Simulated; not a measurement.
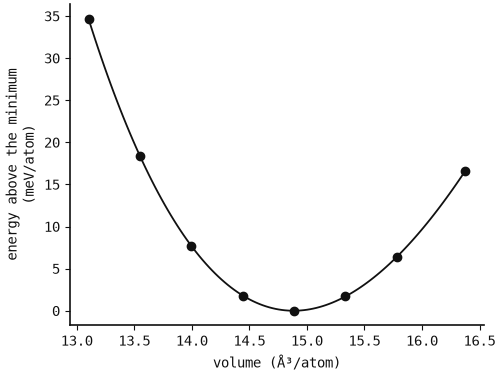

The picture above shows the energy above the minimum against volume.

How it was computed, with an electronic-structure code: third-order Birch-Murnaghan fit to density functional energies at scaled volumes of the given relaxed cell, shape and atoms relaxed at each volume (as far as symmetry leaves them free); energies count from the fitted minimum; plane waves with PAW datasets, Γ-centred k mesh. Level: r2SCAN, no spin polarisation.

### For which of these solids was it computed?
A. YSi₂Ru₂, I4/mmm (No. 139)
B. CsCdCl₃, Pm-3m (No. 221)
C. Li₃Ga₂, R-3m (No. 166)
D. MgRh, Pm-3m (No. 221)

C, Li₃Ga₂: energy above the minimum from 0.0 meV/atom to 34.7 meV/atom, V0 14.88 Å³/atom, B0 41.9 GPa. The others give: MgRh, energy above the minimum from 0.0 meV/atom to 106.4 meV/atom, V0 14.75 Å³/atom, B0 127 GPa; YSi₂Ru₂, energy above the minimum from −0.1 meV/atom to 151.1 meV/atom, V0 16.55 Å³/atom, B0 156 GPa; CsCdCl₃, energy above the minimum from 0.0 meV/atom to 60.0 meV/atom, V0 29.07 Å³/atom, B0 35.6 GPa.

Run times: 31 of the runs behind this (inputs of 2 to 5 atoms) took 8 s to 8.6 min of wall time each (median 2.6 min), on one thread of Arm Neoverse V1 or Intel Xeon at 2.5 GHz (Skylake/Cascade Lake). The hosts were shared with other jobs. The program was a development build.
